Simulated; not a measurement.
## NbN: single-point calculation (part 2 of 2)

The same run, continued: NbN (Fm-3m, 4 atoms in the cell); DFT PBE+U, spin-orbit coupling, plane waves, PAW, Ueff = 1 eV on Nb atom 1 d; Ueff = 1 eV on Nb atom 3 d; cutoff 420 eV, 7×7×7 k-mesh, Gaussian smearing of 0.05 eV. The structure derives from an entry of the Crystallography Open Database. It belongs to a series of runs on one base structure; here: from atoms, default search.

Geometry of the input (Å; fractional positions):
```
0.0000  2.1945  2.1945
4.3890  2.1945  2.1945
4.3890  4.3890  0.0000
Nb 0.5000  0.5000  -0.0000
N  0.0000  0.0000  0.0000
Nb 0.5000  0.5000  0.5000
N  0.0000  -0.0000  0.5000
```

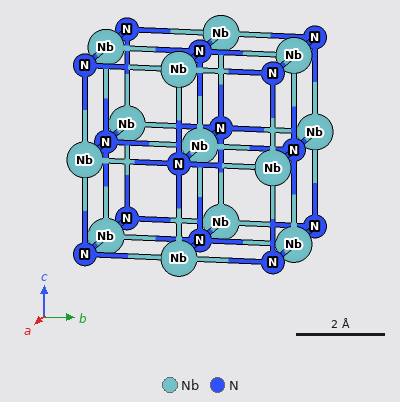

Fig. 1: The structure (ball-and-stick view of the cell 2 times as large as that of the calculation, set on its symmetry axes, seen slightly off an axis).

## Log, continued
```
SCF iter   1: F=—  HF=-9876.799540 eV  |F-HF|=—  |Δ(HF+E_count)|=         —  Δρ=1.42e-1  dr2=7.16e0  dr2_m=1.95e0  ethr=3.10e-3  |M|=1.63e-17 ∫|m|=1.29e0 μB  |m|>n=0.0e0 m-floor=0.0e0 τ_xc=0.0e0 mc-row=0.0e0  β_m=0.30  ⟨swp⟩=5.1  Hψ=12450  notcnv=0  defer=2
preconditioner: auto → Kerker (q_TF=auto, 2.656 Å⁻¹)  [metal: Δε(μ)=0.018 eV  Ē_g=9.931 eV  σ=0.050 eV  W_gap=0.20  n_scr=14 (ndim 8)  ℏωp=25.5 eV  f_vac=0.000  D(μ)=2.43/eV (n_scr^D=28)]
spin=Noncollinear: Kerker preconditioning applied to the charge; magnetization (m_x, m_y, m_z) channels mix plain (no charge-response kernel on spin).
SCF iter   2: F=—  HF=-9875.950792 eV  |F-HF|=—  |Δ(HF+E_count)|=   8.49e-1  Δρ=1.03e-1  dr2=2.03e0  dr2_m=1.04e0  ethr=3.10e-3  |M|=2.47e-17 ∫|m|=1.16e0 μB  |m|>n=0.0e0 m-floor=0.0e0 τ_xc=4.4e-4 mc-row=0.0e0  β_m=0.30  ⟨swp⟩=2.7  Hψ=4956  notcnv=0  defer=170
SCF iter   3: F=—  HF=-9875.740583 eV  |F-HF|=—  |Δ(HF+E_count)|=   2.10e-1  Δρ=7.42e-2  dr2=1.89e-1  dr2_m=5.33e-1  ethr=3.10e-3  |M|=9.34e-17 ∫|m|=1.09e0 μB  |m|>n=0.0e0 m-floor=0.0e0 τ_xc=6.3e-4 mc-row=0.0e0  β_m=0.30  ⟨swp⟩=6.0  Hψ=19329  notcnv=0  defer=30
automatic band count: the SCF goes on with 52 bands, as 44 were too few: the levels above may hold too much charge
SCF iter   4: F=—  HF=-9875.843974 eV  |F-HF|=—  |Δ(HF+E_count)|=   1.03e-1  Δρ=5.59e-2  dr2=5.11e-2  dr2_m=3.02e-1  ethr=5.24e-4  |M|=1.30e-17 ∫|m|=9.71e-1 μB  |m|>n=0.0e0 m-floor=0.0e0 τ_xc=7.1e-4 mc-row=0.0e0  β_m=0.30  ⟨swp⟩=2.0  Hψ=5386  notcnv=0  defer=598
SCF iter   5: F=—  HF=-9875.913156 eV  |F-HF|=—  |Δ(HF+E_count)|=   6.92e-2  Δρ=4.23e-2  dr2=9.97e-4  dr2_m=1.73e-1  ethr=1.42e-4  |M|=7.74e-17 ∫|m|=8.72e-1 μB  |m|>n=0.0e0 m-floor=0.0e0 τ_xc=7.4e-4 mc-row=0.0e0  β_m=0.30  ⟨swp⟩=2.0  Hψ=4432  notcnv=0  defer=598
SCF iter   6: F=—  HF=-9875.961380 eV  |F-HF|=—  |Δ(HF+E_count)|=   4.82e-2  Δρ=3.29e-2  dr2=3.45e-4  dr2_m=1.05e-1  ethr=2.77e-6  |M|=2.57e-17 ∫|m|=7.75e-1 μB  |m|>n=0.0e0 m-floor=0.0e0 τ_xc=7.3e-4 mc-row=0.0e0  β_m=0.30  ⟨swp⟩=2.0  Hψ=5316  notcnv=0  defer=598
SCF iter   7: F=—  HF=-9875.992040 eV  |F-HF|=—  |Δ(HF+E_count)|=   3.07e-2  Δρ=2.59e-2  dr2=6.24e-5  dr2_m=6.51e-2  ethr=9.59e-7  |M|=3.69e-17 ∫|m|=6.91e-1 μB  |m|>n=0.0e0 m-floor=0.0e0 τ_xc=6.9e-4 mc-row=0.0e0  β_m=0.30  ⟨swp⟩=2.0  Hψ=4870  notcnv=0  defer=598
Mixer restart at iter 7: flushing history
spin-set hold released at iteration 7 (site moments contracting): the magnetisation degrees of freedom join the quasi-Newton model from the next iteration; the mixer history was flushed
SCF iter   8: F=—  HF=-9876.012482 eV  |F-HF|=—  |Δ(HF+E_count)|=   2.04e-2  Δρ=2.07e-2  dr2=8.87e-5  dr2_m=4.16e-2  ethr=1.73e-7  |M|=3.64e-17 ∫|m|=6.16e-1 μB  |m|>n=0.0e0 m-floor=0.0e0 τ_xc=6.4e-4 mc-row=0.0e0  β_m=0.55  ⟨swp⟩=2.6  Hψ=5770  notcnv=0  defer=598
SCF iter   9: F=—  HF=-9876.058234 eV  |F-HF|=—  |Δ(HF+E_count)|=   4.58e-2  Δρ=6.13e-3  dr2=1.18e-4  dr2_m=3.64e-3  ethr=1.73e-7  |M|=2.31e-18 ∫|m|=3.06e-1 μB  |m|>n=0.0e0 m-floor=0.0e0 τ_xc=2.9e-4 mc-row=0.0e0  β_m=0.82  ⟨swp⟩=4.1  Hψ=8078  notcnv=0  defer=610
SCF iter  10: F=—  HF=-9876.070459 eV  |F-HF|=—  |Δ(HF+E_count)|=   1.22e-2  Δρ=1.24e-3  dr2=3.82e-6  dr2_m=1.50e-4  ethr=1.73e-7  |M|=5.77e-18 ∫|m|=6.74e-2 μB  |m|>n=0.0e0 m-floor=0.0e0 τ_xc=3.3e-5 mc-row=0.0e0  β_m=0.91  ⟨swp⟩=4.3  Hψ=8468  notcnv=0  defer=592
SCF iter  11: F=—  HF=-9876.071189 eV  |F-HF|=—  |Δ(HF+E_count)|=   7.29e-4  Δρ=1.89e-4  dr2=4.79e-6  dr2_m=3.57e-6  ethr=1.06e-8  |M|=2.80e-19 ∫|m|=5.86e-3 μB  |m|>n=0.0e0 m-floor=0.0e0 τ_xc=7.6e-7 mc-row=0.0e0  β_m=0.96  ⟨swp⟩=3.4  Hψ=7546  notcnv=0  defer=594
SCF iter  12: F=—  HF=-9876.071200 eV  |F-HF|=—  |Δ(HF+E_count)|=   1.16e-5  Δρ=3.24e-5  dr2=1.28e-7  dr2_m=1.04e-7  ethr=1.06e-8  |M|=1.23e-20 ∫|m|=9.36e-4 μB  |m|>n=0.0e0 m-floor=0.0e0 τ_xc=1.9e-8 mc-row=0.0e0  β_m=0.98  ⟨swp⟩=2.0  Hψ=5282  notcnv=0  defer=594
SCF iter  13: F=—  HF=-9876.071201 eV  |F-HF|=—  |Δ(HF+E_count)|=   4.61e-7  Δρ=1.50e-5  dr2=1.32e-8  dr2_m=2.22e-8  ethr=2.78e-10  |M|=1.06e-21 ∫|m|=2.86e-4 μB  |m|>n=0.0e0 m-floor=0.0e0 τ_xc=4.3e-9 mc-row=0.0e0  β_m=0.99  ⟨swp⟩=12.7  Hψ=21641  notcnv=0
SCF iter  14: F=—  HF=-9876.071201 eV  |F-HF|=—  |Δ(HF+E_count)|=   7.16e-8  Δρ=2.39e-6  dr2=3.28e-10  dr2_m=5.57e-10  ethr=3.68e-11  |M|=2.06e-21 ∫|m|=4.57e-5 μB  |m|>n=0.0e0 m-floor=0.0e0 τ_xc=4.9e-11 mc-row=0.0e0  β_m=0.99  ⟨swp⟩=6.9  Hψ=14698  notcnv=0
SCF iter  15: F=-9876.071201 eV  HF=-9876.071201 eV  |F-HF|=2.07e-10  |Δ(HF+E_count)|=   1.98e-9  Δρ=8.24e-7  dr2=2.83e-10  dr2_m=1.28e-11  ethr=1.00e-12  |M|=5.04e-23 ∫|m|=6.36e-6 μB  |m|>n=0.0e0 m-floor=0.0e0 τ_xc=3.0e-13 mc-row=0.0e0  ⟨swp⟩=6.0  Hψ=13491  notcnv=0
WARN: the starting moments were not kept: the SCF closed with an absolute magnetisation of 6.3e-6 μB, where they sum to 4 μB in size (2 sites). That is at most 0.1 of that sum. Measured as dr2_m measures the in/out step, that magnetisation stands 6.8e-12 eV from none, at or under the dr2_threshold of 1.0e-7 eV: it is no larger than a step whose dr2_m would equal this threshold. The system may hold no moment; this SCF shows only that its start led to no more than that. To try another start: raise the starting moments (crystal.atoms[].spin, magnetization.per_species, magnetization.initial_magnetization, or on a non-collinear deck that types none of these the spinor_matrix: blocks that start its atoms; where the total moment is fixed, keep their sum and leave initial_magnetization as it is; typed ones take the place of any that the run laid by itself, positive ones on a crystal's lanthanoids without a Hubbard term where scf.initial_density.shell_occupations: [] is typed) or, if the notice of its spin-set hold's release reads "site moments contracting" or "site moments show no strong build", lengthen the hold (scf.mixing.spin_hold: { on: { confirm: 4 } }). Each may lead to a state that holds a moment. A second SCF, from the converged charge density, with the starting moments and any scf.initial_density.shell_occupations laid on it anew, would have followed, and was not run: the deck does not ask for one (magnetization.retry_lost_moments is false, the default). To let it run, set magnetization.retry_lost_moments: true and run the deck again, where that key's refused combinations let it; where memory then withholds it, that run's warning says so.
SCF 1 converged in 15 iterations: F = -9876.071201 eV  dr2 = 2.83e-10
  greatest PAW one-centre occupation: 0.998 electrons in one spin orbital (limit 2), on the Nb atom at site 2 (counted from 0), in its partial waves of l = 0
SCF converged after 15 iterations
Magnetization: |M| = 0.0000 μB,  M = (+0.0000, -0.0000, -0.0000) μB
Absolute magnetization: 0.0000 μB (∫|m|, with the PAW one-centre terms)
  site 0: m = (-0.0000, -0.0000, -0.0000) μB, |m| = 0.0000 μB  (R = 0.91 Å)
  site 1: m = (+0.0000, +0.0000, +0.0000) μB, |m| = 0.0000 μB  (R = 0.91 Å)
  site 2: m = (+0.0000, +0.0000, +0.0000) μB, |m| = 0.0000 μB  (R = 0.91 Å)
  site 3: m = (-0.0000, -0.0000, -0.0000) μB, |m| = 0.0000 μB  (R = 0.91 Å)
Free energy (F): -9876.071201 eV
Harris-Foulkes:  -9876.071201 eV  (|F-HF|=2.07e-10)
Internal energy: -9876.067004 eV  (E = F + TS)
E sigma→0 (E₀):  -9876.069103 eV
Entropy (-TS):   -0.004196 eV (-1.049 meV/atom)
Fermi energy:    20.629039 eV
--- Per-component energies (eV) ---
  E_band       = -17.395571
  E_kinetic    = 1058.507903
  E_local      = -1440.132331  (includes V_loc(G=0)·N_el)
  E_nonlocal   = 327.282954
  E_hartree    = 435.888108
  E_xc         = -474.935840
  E_vxc        = -583.872868  (∫ρ·V_xc dr)
  E_hubbard    = 2.345997  (on-site DFT+U / exact-exchange correction)
  E_vhub       = 0.758765  (the Hubbard potential's part of the band-sum identity)
  E_paw        = -6402.048338  (= ΣΔE_a)
  E_vpaw       = -251.716428  (= ΣTr[D̂ρ^β])
  E_aug_tail   = 0.000199  (compensation charges beyond the density's cutoff)
  E_ewald      = -3382.975656
  E_smearing   = -0.004196  (= −TS)
  E_closure    = 0.000000  (closes the sum)
  Σ components = -9876.071201   (vs F -9876.071201, Δ=0.00e0)
--- Hubbard shell moments (per corrected site; Tr N, ν in electrons; μ in μ_B) ---
  shell 0: Tr N=3.9332  μ_S=(+0.0000, -0.0000, -0.0000)  μ_L=(+0.0000, -0.0000, -0.0000)  μ=(+0.0000, -0.0000, -0.0000)  ν=0.0270 along (+0.000, +1.000, +0.000)
  shell 1: Tr N=3.9332  μ_S=(+0.0000, -0.0000, +0.0000)  μ_L=(+0.0000, +0.0000, +0.0000)  μ=(+0.0000, +0.0000, +0.0000)  ν=0.0270 along (+0.000, +1.000, +0.000)
--- Forces (eV/Å), atoms counted from 1 ---
  atom   1  Nb     0.00000000     0.00000000     0.00000000
  atom   2  N     -0.00000000     0.00000000     0.00000000
  atom   3  Nb     0.00000000     0.00000000     0.00000000
  atom   4  N      0.00000000     0.00000000     0.00000000
  max |Σ_I F_I| component: 0.00e0 eV/Å
--- Stress (GPa, compression-positive) ---
        7.276929       0.000000       0.000000
        0.000000       7.839760       0.000000
        0.000000       0.000000       7.839760
  P = ⅓ Tr σ = 7.6521 GPa (76.521 kbar)
--- Band table (eV; the first three rows and the last of 64) ---
  k-point 0: bands = ["-35.7395", "-35.7395", "-35.5536", "-35.5536", "-13.3656", "-13.3656", "-12.8794", "-12.8794", "-11.4421", "-11.4421", "-11.0914", "-11.0914", "-10.7279", "-10.7279", "-10.7265", "-10.7265", "3.0706", "3.0706", "3.8287", "3.8287", "14.9440", "14.9440", "15.6439", "15.6439", "16.6445", "16.6445", "16.7697", "16.7697", "17.3182", "17.3182", "17.3922", "17.3922", "17.3927", "17.3927", "18.6475", "18.6475", "18.6480", "18.6480", "18.7717", "18.7717", "20.7017", "20.7017", "20.7032", "20.7032", "22.4414", "22.4414", "23.4414", "23.4414", "23.5790", "23.5790", "23.9415", "23.9415"]
  k-point 1: bands = ["-35.7219", "-35.7219", "-35.5547", "-35.5547", "-13.3605", "-13.3605", "-12.9298", "-12.9298", "-11.4328", "-11.4328", "-11.1194", "-11.1194", "-10.8315", "-10.8315", "-10.7452", "-10.7452", "3.3610", "3.3610", "4.0492", "4.0492", "14.7859", "14.7859", "14.9169", "14.9169", "15.9875", "15.9875", "16.0085", "16.0085", "16.2648", "16.2648", "16.6737", "16.6737", "17.5296", "17.5296", "18.8879", "18.8879", "19.2290", "19.2290", "19.5268", "19.5268", "21.2948", "21.2948", "22.2688", "22.2688", "23.1954", "23.1954", "23.3126", "23.3126", "23.6003", "23.6003", "24.7440", "24.7440"]
  k-point 2: bands = ["-35.6765", "-35.6765", "-35.5618", "-35.5618", "-13.3477", "-13.3477", "-13.0624", "-13.0624", "-11.4357", "-11.4357", "-11.1104", "-11.1104", "-11.0626", "-11.0626", "-10.8015", "-10.8015", "4.0704", "4.0704", "4.5630", "4.5630", "13.5600", "13.5600", "14.1431", "14.1431", "14.6600", "14.6600", "14.8483", "14.8483", "14.8825", "14.8825", "15.6595", "15.6595", "19.3090", "19.3090", "19.4746", "19.4746", "20.0648", "20.0648", "20.9942", "20.9942", "22.2105", "22.2105", "22.4714", "22.4714", "22.7168", "22.7168", "24.7858", "24.7858", "24.9023", "24.9023", "25.8100", "25.8100"]
  k-point 63: bands = ["-35.5625", "-35.5625", "-35.5540", "-35.5540", "-13.3633", "-13.3633", "-13.3435", "-13.3435", "-11.4357", "-11.4357", "-11.4150", "-11.4150", "-11.1093", "-11.1093", "-11.0726", "-11.0726", "3.9105", "3.9105", "3.9395", "3.9395", "14.5816", "14.5816", "14.8879", "14.8879", "15.2932", "15.2932", "15.7535", "15.7535", "16.0796", "16.0796", "16.5748", "16.5748", "16.6985", "16.6985", "17.3380", "17.3380", "22.3392", "22.3392", "22.9788", "22.9788", "23.2391", "23.2391", "23.3993", "23.3993", "23.5331", "23.5331", "23.5337", "23.5337", "24.8926", "24.8926", "24.9478", "24.9478"]
Occupation matrices written to [file]
--- Löwdin populations: 4 sites ---
  site symbol       q [e]
     0     Nb     12.2923
     1      N      5.6415
     2     Nb     12.2923
     3      N      5.6415
  spilling = 0.003680 (of n_electrons = 36.000000)
--- Occupation matrices: 2 shells (run DFT+U table (all-electron-ortho-atomic); ε = 6.17e-4) ---
  Nb0 d_4D: site group Oh (m-3m); on the run's cell D4h (4/mmm)
  Nb0 d_4D spinor Tr n = 3.9332  λ = 0.316 0.316 0.317 0.317 0.428 0.428 0.453 0.453 0.453 0.453  [4× x2-y2 0.50 (Eg 1.00) G3/2g(1.00)/E1/2g(0.50) | 2× yz 0.37 (T2g 1.00) E5/2g(1.00)/E3/2g(1.00) | 4× xz 0.34 (T2g 1.00) G3/2g(1.00)/E1/2g(0.50)]
  Nb2 d_4D: site group Oh (m-3m); on the run's cell D4h (4/mmm)
  Nb2 d_4D spinor Tr n = 3.9332  λ = 0.316 0.316 0.317 0.317 0.428 0.428 0.453 0.453 0.453 0.453  [4× x2-y2 0.50 (Eg 1.00) G3/2g(1.00)/E1/2g(0.50) | 2× yz 0.37 (T2g 1.00) E5/2g(1.00)/E3/2g(1.00) | 4× xz 0.34 (T2g 1.00) G3/2g(1.00)/E1/2g(0.50)]
  Tr n, λ and their labels are of the run-group-symmetrised matrices; stabiliser: 64 of 64 elements of G0×{1,Θ} (closed), max defect 3.6e-6 at τ = 1.3e-4
```

## Summary

| quantity | value |
| --- | --- |
| outcome | converged |
| space group (tolerance 0.01 Å) | Fm-3m (225) |
| electrons treated | 36 |
| free energy | −9876.0712 eV |
| Fermi energy | 20.629 eV |
| gap on the k-point mesh | none (metallic) |
| net moment of the cell | 0.00 μB |
| integrated absolute moment | 0.00 μB |
| pressure | 7.65 GPa |
| largest force (length of the vector) | under 0.001 eV/Å |
| hardware | 4 threads of Arm Neoverse V1, 24 GiB of memory available, shared host |
| wall time | 29 s (CPU time 1.9 min) |
| peak memory | 0.8 GiB |

The program warns: starting moments were lost or changed; the SCF threshold is looser than advised for the printed stress. The cell is under a pressure of 7.7 GPa at this level, so it is not at its volume of zero pressure.
